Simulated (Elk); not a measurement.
## Single-point calculation, with input and output: NaFeO2 (part 2 of 2)

NaFeO2 (R-3m, 4 atoms in the cell); DFT, LDA (Perdew-Wang), all-electron APW+lo, Dirac cores, scalar-relativistic bands, spin-polarised (Elk 11.2.3 (patched build)); R·Gmax 7.5, 9×9×9 k-mesh, collinear spins. The structure derives from an entry of the Crystallography Open Database. It belongs to a series of runs on one base structure; here: magnetic structure factors without spin-orbit coupling, Elk.

Geometry of the input (Å; fractional positions):
```
1.5094  0.8714  5.3114
-1.5094  0.8714  5.3114
0.0000  -1.7429  5.3114
Na 0.0000  0.0000  0.0000
Fe 0.5000  0.5000  0.5000
O  0.7780  0.7780  0.7780
O  0.2220  0.2220  0.2220
```

## INFO.OUT, continued
```
Charges :
 core                        :    16.00000000
 valence                     :    37.00000000
 interstitial                :    6.151078375
 muffin-tins (core leakage)
  species : 1 (Na)
   atom 1                    :    9.783752432     ( -0.3178850423E-06)
  species : 2 (Fe)
   atom 1                    :    23.89161782     ( -0.7321961082E-06)
  species : 3 (O)
   atom 1                    :    6.586775687     ( -0.6921473616E-07)
   atom 2                    :    6.586775687     ( -0.6921473616E-07)
 total in muffin-tins        :    46.84892162
 total calculated charge     :    52.99970152
 total charge                :    53.00000000
 error                       :   0.2984763523E-03

Moments :
 interstitial                :   0.5732057075E-01
 muffin-tins
  species : 1 (Na)
   atom 1                    :  -0.2303583125E-03
  species : 2 (Fe)
   atom 1                    :   0.8955601824
  species : 3 (O)
   atom 1                    :   0.2360947473E-01
   atom 2                    :   0.2360947473E-01
 total in muffin-tins        :   0.9425487736
 total moment                :   0.9998693443

RMS change in Kohn-Sham potential (target) :   0.2441858753E-06 (  0.1000000000E-05)
Absolute change in total energy (target)   :   0.5458120313E-05 (  0.1000000000E-04)

Convergence targets achieved

┌──────────────────┐
│ Loop number : 20 │
└──────────────────┘

Energies :
 Fermi                       :     0.23582019265705
 sum of occupied eigenvalues :     -893.67680879931
 electron kinetic            :      1597.5327787894
 core electron kinetic       :      1373.4612682818
 Coulomb                     :     -3096.0914956331
 Coulomb potential           :     -2380.9472924711
 nuclear-nuclear             :     -249.97847610659
 electron-nuclear            :     -3318.1935606453
 Hartree                     :      472.08054111877
 Madelung                    :     -1905.6178493976
 xc potential                :     -110.24453404548
 xc effective B-field        :    -0.17761149146430E-01
 external B-field            :      0.0000000000000
 exchange                    :     -79.224195556539
 correlation                 :     -4.1851867694728
 electron entropic           :    -0.92298721631814E-03
 total energy                :     -1581.9690221570
 (external B-field energy excluded from total)

Charges :
 core                        :    16.00000000
 valence                     :    37.00000000
 interstitial                :    6.151078276
 muffin-tins (core leakage)
  species : 1 (Na)
   atom 1                    :    9.783752413     ( -0.3178849819E-06)
  species : 2 (Fe)
   atom 1                    :    23.89161852     ( -0.7321960371E-06)
  species : 3 (O)
   atom 1                    :    6.586775395     ( -0.6921469842E-07)
   atom 2                    :    6.586775395     ( -0.6921469842E-07)
 total in muffin-tins        :    46.84892172
 total calculated charge     :    52.99970152
 total charge                :    53.00000000
 error                       :   0.2984762943E-03

Moments :
 interstitial                :   0.5732155183E-01
 muffin-tins
  species : 1 (Na)
   atom 1                    :  -0.2303719505E-03
  species : 2 (Fe)
   atom 1                    :   0.8955593881
  species : 3 (O)
   atom 1                    :   0.2360938465E-01
   atom 2                    :   0.2360938465E-01
 total in muffin-tins        :   0.9425477855
 total moment                :   0.9998693373

┌──────────────────────────────┐
│ Self-consistent loop stopped │
└──────────────────────────────┘

Wrote STATE.OUT
```

## File SYMCRYS.OUT
```
(translation vectors and rotation matrices are in lattice coordinates)

  12 : nsymcrys

Crystal symmetry :    1
 spatial translation :
   0.000000000       0.000000000       0.000000000
 spatial rotation :
   1   0   0
   0   1   0
   0   0   1
 global spin rotation :
   1   0   0
   0   1   0
   0   0   1

Crystal symmetry :    2
 spatial translation :
   0.000000000       0.000000000       0.000000000
 spatial rotation :
  -1   0   0
   0  -1   0
   0   0  -1
 global spin rotation :
   1   0   0
   0   1   0
   0   0   1

Crystal symmetry :    3
 spatial translation :
   0.000000000       0.000000000       0.000000000
 spatial rotation :
   0  -1   0
  -1   0   0
   0   0  -1
 global spin rotation :
   1   0   0
   0   1   0
   0   0   1

Crystal symmetry :    4
 spatial translation :
   0.000000000       0.000000000       0.000000000
 spatial rotation :
   0  -1   0
   0   0  -1
  -1   0   0
 global spin rotation :
   1   0   0
   0   1   0
   0   0   1

Crystal symmetry :    5
 spatial translation :
   0.000000000       0.000000000       0.000000000
 spatial rotation :
   0   0  -1
  -1   0   0
   0  -1   0
 global spin rotation :
   1   0   0
   0   1   0
   0   0   1

Crystal symmetry :    6
 spatial translation :
   0.000000000       0.000000000       0.000000000
 spatial rotation :
   0   0  -1
   0  -1   0
  -1   0   0
 global spin rotation :
   1   0   0
   0   1   0
   0   0   1

Crystal symmetry :    7
 spatial translation :
   0.000000000       0.000000000       0.000000000
 spatial rotation :
   0   0   1
   0   1   0
   1   0   0
 global spin rotation :
   1   0   0
   0   1   0
   0   0   1

Crystal symmetry :    8
 spatial translation :
   0.000000000       0.000000000       0.000000000
 spatial rotation :
   0   0   1
   1   0   0
   0   1   0
 global spin rotation :
   1   0   0
   0   1   0
   0   0   1

Crystal symmetry :    9
 spatial translation :
   0.000000000       0.000000000       0.000000000
 spatial rotation :
   0   1   0
   0   0   1
   1   0   0
 global spin rotation :
   1   0   0
   0   1   0
   0   0   1

Crystal symmetry :   10
 spatial translation :
   0.000000000       0.000000000       0.000000000
 spatial rotation :
   0   1   0
   1   0   0
   0   0   1
 global spin rotation :
   1   0   0
   0   1   0
   0   0   1

Crystal symmetry :   11
 spatial translation :
   0.000000000       0.000000000       0.000000000
 spatial rotation :
   1   0   0
   0   0   1
   0   1   0
 global spin rotation :
   1   0   0
   0   1   0
   0   0   1

Crystal symmetry :   12
 spatial translation :
   0.000000000       0.000000000       0.000000000
 spatial rotation :
  -1   0   0
   0   0  -1
   0  -1   0
 global spin rotation :
   1   0   0
   0   1   0
   0   0   1
```

## File EVALCORE.OUT
```
Species :    1 (Na), atom :    1
 n =  1, l =  0, k =  1 :   -37.37379224

Species :    2 (Fe), atom :    1
 n =  1, l =  0, k =  1 :   -256.0969063
 n =  2, l =  0, k =  1 :   -29.56657709
 n =  2, l =  1, k =  1 :   -25.46707397
 n =  2, l =  1, k =  2 :   -25.00950550

Species :    3 (O), atom :    1
 n =  1, l =  0, k =  1 :   -18.24643408

Species :    3 (O), atom :    2
 n =  1, l =  0, k =  1 :   -18.24643408
```

## File LINENGY.OUT
```
Species : 1 (Na), atom : 1
 APW functions :
  l = 0, energy derivative = 0 :   0.1500000000
  l = 1, energy derivative = 0 :   0.1500000000
  l = 2, energy derivative = 0 :   0.1500000000
  l = 3, energy derivative = 0 :   0.1500000000
  l = 4, energy derivative = 0 :   0.1500000000
  l = 5, energy derivative = 0 :   0.1500000000
  l = 6, energy derivative = 0 :   0.1500000000
  l = 7, energy derivative = 0 :   0.1500000000
  l = 8, energy derivative = 0 :   0.1500000000
  l = 9, energy derivative = 0 :   0.1500000000
 local-orbital functions :
  l.o. = 1, l = 0, energy derivative = 0 :   0.1500000000
  l.o. = 1, l = 0, energy derivative = 1 :   0.1500000000
  l.o. = 2, l = 1, energy derivative = 0 :   0.1500000000
  l.o. = 2, l = 1, energy derivative = 1 :   0.1500000000
  l.o. = 3, l = 0, energy derivative = 0 :   0.1500000000
  l.o. = 3, l = 0, energy derivative = 0 :   -1.658223387
  l.o. = 4, l = 1, energy derivative = 0 :   0.1500000000
  l.o. = 4, l = 1, energy derivative = 0 :  -0.6337147938
  l.o. = 5, l = 2, energy derivative = 0 :   0.3000000000
  l.o. = 5, l = 2, energy derivative = 1 :   0.3000000000
  l.o. = 6, l = 1, energy derivative = 0 :   0.1500000000
  l.o. = 6, l = 1, energy derivative = 1 :   0.1500000000
  l.o. = 6, l = 1, energy derivative = 2 :   0.1500000000
  l.o. = 7, l = 2, energy derivative = 0 :   0.3000000000
  l.o. = 7, l = 2, energy derivative = 1 :   0.3000000000
  l.o. = 7, l = 2, energy derivative = 2 :   0.3000000000

Species : 2 (Fe), atom : 1
 APW functions :
  l = 0, energy derivative = 0 :   0.1500000000
  l = 1, energy derivative = 0 :   0.1500000000
  l = 2, energy derivative = 0 :   0.1500000000
  l = 3, energy derivative = 0 :   0.1500000000
  l = 4, energy derivative = 0 :   0.1500000000
  l = 5, energy derivative = 0 :   0.1500000000
  l = 6, energy derivative = 0 :   0.1500000000
  l = 7, energy derivative = 0 :   0.1500000000
  l = 8, energy derivative = 0 :   0.1500000000
  l = 9, energy derivative = 0 :   0.1500000000
 local-orbital functions :
  l.o. = 1, l = 0, energy derivative = 0 :   0.1500000000
  l.o. = 1, l = 0, energy derivative = 1 :   0.1500000000
  l.o. = 2, l = 1, energy derivative = 0 :   0.1500000000
  l.o. = 2, l = 1, energy derivative = 1 :   0.1500000000
  l.o. = 3, l = 2, energy derivative = 0 :   0.1500000000
  l.o. = 3, l = 2, energy derivative = 1 :   0.1500000000
  l.o. = 4, l = 0, energy derivative = 0 :   0.1500000000
  l.o. = 4, l = 0, energy derivative = 0 :   -2.947924842
  l.o. = 5, l = 1, energy derivative = 0 :   0.1500000000
  l.o. = 5, l = 1, energy derivative = 0 :   -1.711995265
  l.o. = 6, l = 2, energy derivative = 0 :   0.1500000000
  l.o. = 6, l = 2, energy derivative = 0 :   0.2578014919
  l.o. = 7, l = 2, energy derivative = 0 :   0.1500000000
  l.o. = 7, l = 2, energy derivative = 1 :   0.1500000000
  l.o. = 7, l = 2, energy derivative = 2 :   0.1500000000

Species : 3 (O), atom : 1
 APW functions :
  l = 0, energy derivative = 0 :   0.1500000000
  l = 1, energy derivative = 0 :   0.1500000000
  l = 2, energy derivative = 0 :   0.1500000000
  l = 3, energy derivative = 0 :   0.1500000000
  l = 4, energy derivative = 0 :   0.1500000000
  l = 5, energy derivative = 0 :   0.1500000000
  l = 6, energy derivative = 0 :   0.1500000000
  l = 7, energy derivative = 0 :   0.1500000000
  l = 8, energy derivative = 0 :   0.1500000000
  l = 9, energy derivative = 0 :   0.1500000000
 local-orbital functions :
  l.o. = 1, l = 0, energy derivative = 0 :   0.1500000000
  l.o. = 1, l = 0, energy derivative = 1 :   0.1500000000
  l.o. = 2, l = 1, energy derivative = 0 :   0.1500000000
  l.o. = 2, l = 1, energy derivative = 1 :   0.1500000000
  l.o. = 3, l = 0, energy derivative = 0 :   0.1500000000
  l.o. = 3, l = 0, energy derivative = 0 :  -0.2581602356E-01
  l.o. = 4, l = 1, energy derivative = 0 :   0.1500000000
  l.o. = 4, l = 1, energy derivative = 1 :   0.1500000000
  l.o. = 4, l = 1, energy derivative = 2 :   0.1500000000

Species : 3 (O), atom : 2
 APW functions :
  l = 0, energy derivative = 0 :   0.1500000000
  l = 1, energy derivative = 0 :   0.1500000000
  l = 2, energy derivative = 0 :   0.1500000000
  l = 3, energy derivative = 0 :   0.1500000000
  l = 4, energy derivative = 0 :   0.1500000000
  l = 5, energy derivative = 0 :   0.1500000000
  l = 6, energy derivative = 0 :   0.1500000000
  l = 7, energy derivative = 0 :   0.1500000000
  l = 8, energy derivative = 0 :   0.1500000000
  l = 9, energy derivative = 0 :   0.1500000000
 local-orbital functions :
  l.o. = 1, l = 0, energy derivative = 0 :   0.1500000000
  l.o. = 1, l = 0, energy derivative = 1 :   0.1500000000
  l.o. = 2, l = 1, energy derivative = 0 :   0.1500000000
  l.o. = 2, l = 1, energy derivative = 1 :   0.1500000000
  l.o. = 3, l = 0, energy derivative = 0 :   0.1500000000
  l.o. = 3, l = 0, energy derivative = 0 :  -0.2581602356E-01
  l.o. = 4, l = 1, energy derivative = 0 :   0.1500000000
  l.o. = 4, l = 1, energy derivative = 1 :   0.1500000000
  l.o. = 4, l = 1, energy derivative = 2 :   0.1500000000
```

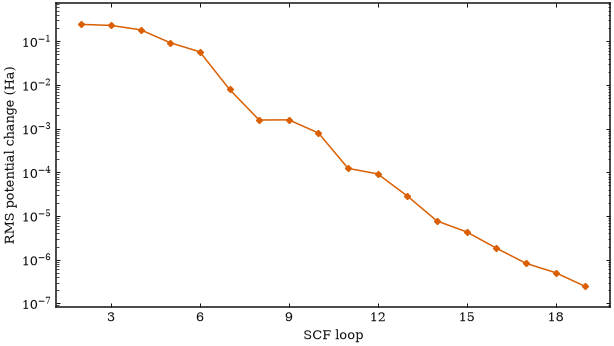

**Figure 1.** Convergence of the self-consistent field: RMS potential change against the SCF loop. The residual falls almost steadily, with no more than small rises.

## Summary

```csv
quantity,value
outcome,converged
space group (tolerance 0.01 Å),R-3m (166)
total energy,−1581.969022 hartree
Fermi energy,0.235820 hartree
hardware,"2 threads of Intel Xeon @ 3.00GHz (Skylake/Cascade Lake), 16 GiB of memory available, shared host"
wall time,3.8 min (CPU time 7.5 min)
peak memory,0.22 GiB
```

## Notes

The electronic state found may not be the lowest one.
